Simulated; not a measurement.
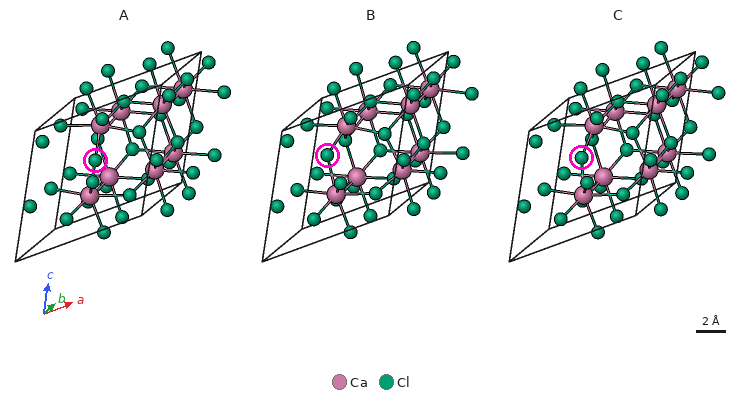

3 geometries from a converged minimum-energy path of a defect cell of composition Ca$_{8}$Cl$_{15}$ (cell charge +1) with a Cl vacancy (23 atoms in the cell), shuffled. The picture is a ball-and-stick view of the reduced simulation cell (origin moved), seen slightly off an axis. The moving atom is ringed, with any periodic copies. Lengths and directions refer to the drawn axes. Bonds to atoms that aren't drawn are left out.

Theory: DFT PBE, scalar-relativistic, plane waves, PAW. Run with plane-wave cutoff 420 eV; k-point mesh 4 × 4 × 4; Gaussian smearing 0.05 eV; 3 movable images; climbing image from the first iteration; force threshold 0.05 eV/Å; iteration limit 5.

Which frame is the top of the path?

A. In order along the path, whose images run from 0 to 4: B (image 0, 0.000 eV), C (image 1, +0.089 eV), A (image 2, +0.157 eV). It is a vacancy jump: a nearby atom moves into the empty site and leaves its own site empty. A Cl atom travels furthest, 2.76 Å from end to end, along [1 1 −1], on a straight line. At the highest image its nearest neighbour (Ca) is 2.57 Å away, against 2.81 Å at the start, and the surrounding atoms stand up to 0.08 Å off the mean of their end positions.

Limits of the set-up: the cell is charged, on a uniform background, and energies carry no finite-size correction.

The run took 20 min on 4 threads of Arm Neoverse V1, on a shared host, peak memory 6.1 GiB.
